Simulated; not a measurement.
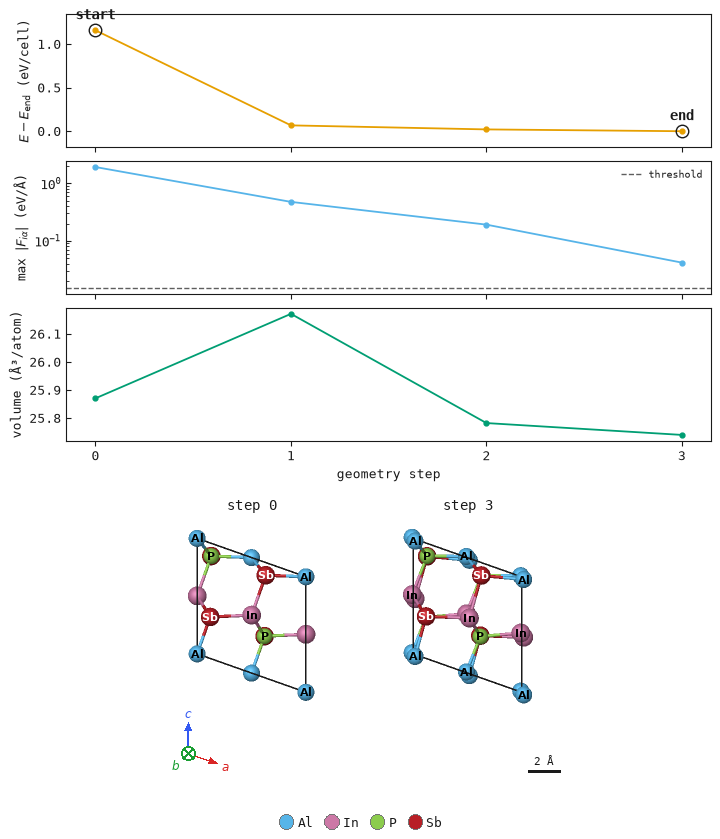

First and last geometry of a relaxation of solid Al3In3Sb2P4 (set up in Cm), with the history of the run. Style: ball-and-stick. Shown: the conventional cell (2 times the calculation's cell), along the b axis. Lengths and directions refer to the drawn axes.

Case: 4 of 6 Sb sites taken by P, cell and atoms relaxed.

The calculation used an electronic-structure code, DFT r2SCAN, scalar-relativistic, plane waves, PAW.

Input
```yaml
crystal:
  lattice:
    - [-2.0903010582, 1.2068358787, 6.8368603753]
    - [-6.2709031747, 3.620507636, 0.0]
    - [-6.2709031747, -3.620507636, 0.0]
  atoms:
    - { symbol: Al, position: [0.0006820155, 0.6664393282, 0.6666666667] }
    - { symbol: Al, position: [0.0006820155, 0.3331059948, 0.3333333333] }
    - { symbol: Al, position: [0.0006820155, 0.9997726615, 1.0] }
    - { symbol: In, position: [0.4981070108, 0.1672976631, 0.6666666667] }
    - { symbol: In, position: [0.4981070108, 0.8339643297, 0.3333333333] }
    - { symbol: In, position: [0.4981070108, 0.5006309964, 1.0] }
    - { symbol: P, position: [0.6409757212, 0.7863414263, 0.6666666667] }
    - { symbol: P, position: [0.6409757212, 0.4530080929, 0.3333333333] }
    - { symbol: Sb, position: [0.6409757212, 0.1196747596, 1.0] }
    - { symbol: P, position: [0.1102352527, 0.2965882491, 0.6666666667] }
    - { symbol: P, position: [0.1102352527, 0.9632549158, 0.3333333333] }
    - { symbol: Sb, position: [0.1102352527, 0.6299215824, 1.0] }
basis:
  ecutwfc: 500
kpoints:
  mp_grid: { grid: [4, 6, 6] }
hamiltonian:
  xc: r2scan
scf:
  occupations: { method: gaussian, width: 0.02 }
output:
  forces: true
  stress: true
  eigenvalues: true
  write_density: true
  write_potential: true
  elf: true
  volumetric_format: npy
relax:
  adjacent_minimum: "off"
  f_tol: 0.015
  max_steps: 60
  cell: { stress_tol: 0.15 }
```

Launched with:
```bash
dft run input.yaml --threads 2 --pin off --max-ram 5120MiB --backend cpu --events-out ev --progress --plain --runs-dir out
```

Q: Read the history and describe the run.

A: The run was cut off at its time limit before it had confirmed the relaxation, so the last structure need not be the relaxed one. The energy falls by 1.159 eV per cell of the calculation in 3 geometry steps. The largest force component goes from 1.9 to 0.042 eV/Å. The pressure goes from 1.06 to 0.02 GPa. In6 moves most relative to the cell: 0.22 Å along [1 0 −1]. By element the largest moves are In 0.22 Å, Al 0.20 Å, P 0.05 Å, Sb 0.04 Å. The drawn cell changes as follows: a 7.241 → 7.228 Å (−0.2 %), b 12.542 → 12.520 Å (−0.2 %), c 7.250 → 7.243 Å (−0.1 %); the volume changes by −0.5 %. Among the contacts that change: Al1–Sb12 2.527 → 2.710 Å, In4–Sb9 2.604 → 2.762 Å, Al3–Sb9 2.459 → 2.604 Å, Al3–Sb12 2.527 → 2.663 Å. Among the angles between lasting bonds that change: Al3–Sb9–In6 112.0° → 103.2°, P10–Al3–P11 111.6° → 120.5°, P7–In6–P8 106.8° → 115.5°. The space group stays Cm (No. 8).

Run time: the r2SCAN cell relaxation behind this (12 atoms in its input) was stopped at its time limit after 8.5 min of wall time on 2 threads of Arm Neoverse V2, with a peak memory of 1.7 GiB. The host was shared, so the time is rough. The program was a development build.
